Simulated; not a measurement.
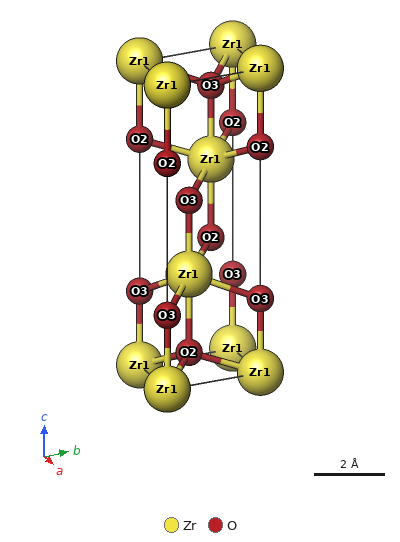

Figure 1. The input geometry of run 1 (ball-and-stick view of the cell 3 times as large as that of the calculation, set on its symmetry axes, seen slightly off an axis; atoms are numbered from 1 in the order of the input). An atom can appear more than once, as a periodic image.

**Two runs on ZrO$_{2}$**

System: ZrO$_{2}$ (R3m, 3 atoms in the cell).
Method of run 1: DFT PBE, scalar-relativistic, plane waves, PAW, no spin polarisation.

The structure derives from an entry of the Crystallography Open Database. Text and figures count atoms from 1; the logs count them from 0 in places.

The input, run 1:
```yaml
crystal:
  lattice:
    - [0.0, 2.5578981844, 2.5578981844]
    - [2.5578981844, 0.0, 2.5578981844]
    - [2.5578981844, 2.5578981844, 0.0]
  atoms:
    - { symbol: Zr, position: [-0.0019793136, -0.0019793136, -0.0019793136] }
    - { symbol: O, position: [0.2556428191, 0.2556428191, 0.2556428191] }
    - { symbol: O, position: [0.7556428191, 0.7556428191, 0.7556428191] }
basis:
  ecutwfc: 420
kpoints:
  mp_grid: { grid: [8, 8, 8] }
hamiltonian:
  xc: pbe
scf:
  occupations: { method: gaussian, width: 0.05 }
output:
  forces: true
  stress: true
  eigenvalues: true
```

Launched with:
```bash
dft run input.yaml --threads 2 --pin off --max-ram 5120MiB --backend cpu --events-out ev --progress --plain --runs-dir out
```

Hardware: 2 threads of Arm Neoverse V2, 24 GiB of memory available, shared host.

Output, shortened to warnings, some set-up lines, iterations and results (run 1):
```
Basis set: ecut = 420 eV, 645 PW (Γ), exchange–correlation on 50×50×50 points (8 copies of the dense FFT grid, shifted against one another)
Symmetry: 6 space group operations
k-points: 65 of 512 (time reversal used)
Initial density: superposition of atomic densities (neutral atoms: chi_scale 0, normalization atom), corrected by the library's trained network
[...]
SCF iter   1: F=—  HF=-5323.810529 eV  |F-HF|=—  |Δ(HF+E_count)|=         —  Δρ=2.22e-3  dr2=1.06e-3  ethr=1.77e-3  ⟨swp⟩=5.7  Hψ=4806  notcnv=0
SCF iter   2: F=—  HF=-5323.810485 eV  |F-HF|=—  |Δ(HF+E_count)|=   4.43e-5  Δρ=1.50e-3  dr2=5.84e-4  ethr=4.40e-6  ⟨swp⟩=2.0  Hψ=2378  notcnv=0
SCF iter   3: F=—  HF=-5323.810374 eV  |F-HF|=—  |Δ(HF+E_count)|=   1.10e-4  Δρ=6.13e-4  dr2=2.37e-5  ethr=2.43e-6  ⟨swp⟩=2.0  Hψ=1435  notcnv=0
SCF iter   4: F=—  HF=-5323.810531 eV  |F-HF|=—  |Δ(HF+E_count)|=   1.57e-4  Δρ=1.68e-4  dr2=1.83e-6  ethr=9.89e-8  ⟨swp⟩=2.0  Hψ=1638  notcnv=0
SCF iter   5: F=-5323.810538 eV  HF=-5323.810538 eV  |F-HF|=9.57e-8  |Δ(HF+E_count)|=   7.32e-6  Δρ=2.00e-5  dr2=4.93e-8  ethr=7.62e-9  ⟨swp⟩=2.0  Hψ=1820  notcnv=0
SCF iter   6: F=-5323.810538 eV  HF=-5323.810539 eV  |F-HF|=3.49e-8  |Δ(HF+E_count)|=   1.26e-7  Δρ=1.31e-5  dr2=4.62e-8  ethr=2.05e-10  ⟨swp⟩=2.3  Hψ=3679  notcnv=0
SCF 1 converged in 6 iterations: F = -5323.810538 eV  dr2 = 4.62e-8
SCF converged after 6 iterations
Free energy (F): -5323.810538 eV
Harris-Foulkes:  -5323.810539 eV  (|F-HF|=3.49e-8)
Internal energy: -5323.810538 eV  (E = F + TS)
E sigma→0 (E₀):  -5323.810538 eV
Fermi energy:    13.594274 eV
--- Per-component energies (eV) ---
  E_band       = -66.682684
  E_kinetic    = 686.743636
  E_local      = -1152.934987  (includes V_loc(G=0)·N_el)
  E_nonlocal   = 171.139781
  E_hartree    = 380.405336
  E_xc         = -311.796696
  E_vxc        = -382.616677  (∫ρ·V_xc dr)
  E_paw        = -3268.737021  (= ΣΔE_a)
  E_vpaw       = -149.830707  (= ΣTr[D̂ρ^β])
  E_aug_tail   = 0.004984  (compensation charges beyond the density's cutoff)
  E_ewald      = -1828.635571
  E_smearing   = -0.000000  (= −TS)
  E_closure    = 0.000000  (closes the sum)
  Σ components = -5323.810538   (vs F -5323.810538, Δ=0.00e0)
--- Forces (eV/Å), atoms counted from 1 ---
  atom   1  Zr     0.17224079     0.17224079     0.17224079
  atom   2  O     -0.05751992    -0.05751992    -0.05751992
  atom   3  O     -0.11473061    -0.11473061    -0.11473061
  max |Σ_I F_I| component: 9.73e-6 eV/Å
--- Stress (GPa, compression-positive) ---
        0.467636       0.215043       0.215043
        0.215043       0.467636       0.215043
        0.215043       0.215043       0.467636
  P = ⅓ Tr σ = 0.4676 GPa (4.676 kbar)
```

For run 2 the input was changed thus:
```diff
+  max_iter: 100
+magnetization:
+  spin_polarized: true
+  initial_magnetization: 1
```

Predict how the results change.

The energy is the same within 0.01 meV per atom. With spin allowed, the absolute moment of the cell comes to 0.00 μB. The SCF takes 12 iterations against 6. The two runs start from different initial densities, which also moves the count.

Output, shortened to warnings, some set-up lines, iterations and results (run 2):
```
WARN: the starting moments were not kept: the SCF closed with an absolute magnetisation of 1.1e-6 μB, where they sum to 1 μB in size (3 sites). That is at most 0.1 of that sum. Measured as dr2_m measures the in/out step, that magnetisation stands 4.3e-13 eV from none, at or under the dr2_threshold of 1.0e-7 eV: it is no larger than a step whose dr2_m would equal this threshold. The system may …
Basis set: ecut = 420 eV, 645 PW (Γ), exchange–correlation on 50×50×50 points (8 copies of the dense FFT grid, shifted against one another)
Symmetry: 6 space group operations
k-points: 65 of 512 (time reversal used)
Initial density: superposition of atomic densities (chi_scale 0.1, normalization cell, long waves kept (reshape's long-wave potential 0.00 eV rms))
[...]
SCF iter   1: F=—  HF=-5318.349039 eV  |F-HF|=—  |Δ(HF+E_count)|=         —  Δρ=3.94e-2 (↑3.94e-2 ↓3.21e-2)  dr2=1.74e0  dr2_m=2.03e-2  M=1.000 μB ∫|m|=1.000 μB  β_m=0.30  …
SCF iter   2: F=—  HF=-5320.296110 eV  |F-HF|=—  |Δ(HF+E_count)|=         —  Δρ=3.55e-2 (↑2.73e-2 ↓3.55e-2)  dr2=4.90e-1  dr2_m=2.01e-1  M=0.000 μB ∫|m|=0.056 μB  β_m=0.30  …
SCF iter   3: F=—  HF=-5321.630169 eV  |F-HF|=—  |Δ(HF+E_count)|=    1.33e0  Δρ=2.64e-2 (↑1.73e-2 ↓2.64e-2)  dr2=2.30e-1  dr2_m=1.01e-1  M=0.000 μB ∫|m|=0.042 μB  β_m=0.57  …
SCF iter   4: F=—  HF=-5323.691695 eV  |F-HF|=—  |Δ(HF+E_count)|=    2.06e0  Δρ=1.04e-2 (↑1.04e-2 ↓5.97e-3)  dr2=2.74e-2  dr2_m=5.46e-3  M=0.000 μB ∫|m|=0.016 μB  β_m=0.58  …
SCF iter   5: F=—  HF=-5323.775753 eV  |F-HF|=—  |Δ(HF+E_count)|=   8.41e-2  Δρ=3.62e-3 (↑2.61e-3 ↓3.62e-3)  dr2=1.31e-2  dr2_m=5.62e-4  M=0.000 μB ∫|m|=0.007 μB  β_m=0.63  …
SCF iter   6: F=—  HF=-5323.810103 eV  |F-HF|=—  |Δ(HF+E_count)|=   3.44e-2  Δρ=6.21e-4 (↑6.21e-4 ↓5.87e-4)  dr2=2.55e-4  dr2_m=1.19e-5  M=0.000 μB ∫|m|=0.001 μB  β_m=0.73  …
SCF iter   7: F=—  HF=-5323.810609 eV  |F-HF|=—  |Δ(HF+E_count)|=   5.06e-4  Δρ=6.73e-5 (↑6.11e-5 ↓6.73e-5)  dr2=1.22e-6  dr2_m=3.85e-7  M=0.000 μB ∫|m|=0.000 μB  β_m=0.80  …
SCF iter   8: F=—  HF=-5323.810538 eV  |F-HF|=—  |Δ(HF+E_count)|=   7.07e-5  Δρ=2.36e-5 (↑2.36e-5 ↓1.47e-5)  dr2=2.96e-7  dr2_m=3.69e-8  M=0.000 μB ∫|m|=0.000 μB  β_m=0.75  …
SCF iter   9: F=—  HF=-5323.810538 eV  |F-HF|=—  |Δ(HF+E_count)|=   1.30e-7  Δρ=1.22e-5 (↑1.22e-5 ↓8.24e-6)  dr2=9.39e-8  dr2_m=6.98e-9  M=0.000 μB ∫|m|=0.000 μB  β_m=0.65  …
SCF iter  10: F=—  HF=-5323.810539 eV  |F-HF|=—  |Δ(HF+E_count)|=   5.06e-8  Δρ=4.53e-6 (↑4.53e-6 ↓2.73e-6)  dr2=8.00e-9  dr2_m=1.85e-9  M=0.000 μB ∫|m|=0.000 μB  β_m=0.65  …
SCF iter  11: F=—  HF=-5323.810539 eV  |F-HF|=—  |Δ(HF+E_count)|=   1.17e-8  Δρ=1.04e-6 (↑1.04e-6 ↓1.02e-6)  dr2=2.29e-10  dr2_m=1.25e-10  M=0.000 μB ∫|m|=0.000 μB  β_m=0.76  …
SCF iter  12: F=-5323.810539 eV  HF=-5323.810539 eV  |F-HF|=5.46e-12  |Δ(HF+E_count)|=  7.80e-10  Δρ=2.28e-7 (↑2.28e-7 ↓1.99e-7)  dr2=1.51e-11  dr2_m=2.09e-12  M=0.000 μB …
SCF 1 converged in 12 iterations: F = -5323.810539 eV  dr2 = 1.51e-11
WARN: the starting moments were not kept: the SCF closed with an absolute magnetisation of 1.1e-6 μB, where they sum to 1 μB in size (3 sites). That is at most 0.1 of that sum. Measured as dr2_m measures the in/out step, that magnetisation stands 4.3e-13 eV from none, at or under the dr2_threshold …
SCF converged after 12 iterations
Magnetization: 0.0000 μB (12.0000 up, 12.0000 down)
Absolute magnetization: 0.0000 μB (∫|ρ↑−ρ↓|, with the PAW one-centre terms)
Spin contamination: 0.0000 ħ² per cell (⟨S²⟩ above its minimum at these occupations)
Per-site moments (μB) at R_I (Å): [(-1.2936938426231982e-7, 0.8859124180367793), (2.529920679782028e-7, 0.904866767004775), (2.708301997023696e-7, 0.8859124180367793)]
Free energy (F): -5323.810539 eV
Harris-Foulkes:  -5323.810539 eV  (|F-HF|=5.46e-12)
Internal energy: -5323.810539 eV  (E = F + TS)
E sigma→0 (E₀):  -5323.810539 eV
Fermi energy:    13.594257 eV
--- Per-component energies (eV) ---
  E_band       = -66.683174
  E_kinetic    = 686.743760
  E_local      = -1152.935262  (includes V_loc(G=0)·N_el)
  E_nonlocal   = 171.139854
  E_hartree    = 380.405473
  E_xc         = -311.796713
  E_vxc        = -382.616696  (∫ρ·V_xc dr)
  E_paw        = -3268.737064  (= ΣΔE_a)
  E_vpaw       = -149.830814  (= ΣTr[D̂ρ^β])
[...]
```

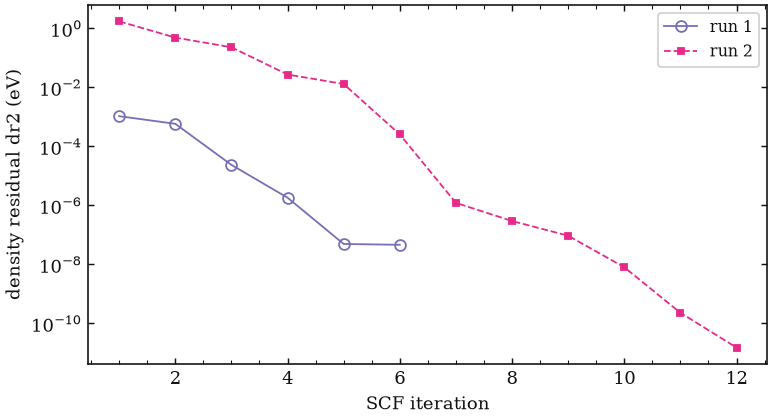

Figure 2. Convergence of the two runs: density residual dr2 against the SCF iteration. Run 1 takes 6 iterations in all, and run 2 takes 12.

The two runs side by side:

| quantity | run 1 | run 2 |
| --- | --- | --- |
| outcome | converged | converged |
| free energy per atom (eV) | −1774.6035 | −1774.6035 |
| gap on the mesh (eV) | 3.37 | 3.37 |
| pressure (GPa) | 0.47 | 0.47 |
| largest force (eV/Å) | 0.298 | 0.298 |
| SCF iterations | 6 | 12 |
| irreducible k-points | 65 | 65 |
| plane waves at Γ | 645 | 645 |
| net moment of the cell (μB) | – | 0.00 |
| absolute moment of the cell (μB) | – | 0.00 |
| wall time (shared host) | 1.4 s | 4.8 s |

For run 2: The input was spoiled on purpose: a spin that needn't suit the system (`magnetization`). It hardly changed the energy here: the run converged to that of the sound run within 1 meV per atom. Warnings: starting moments were lost or changed.
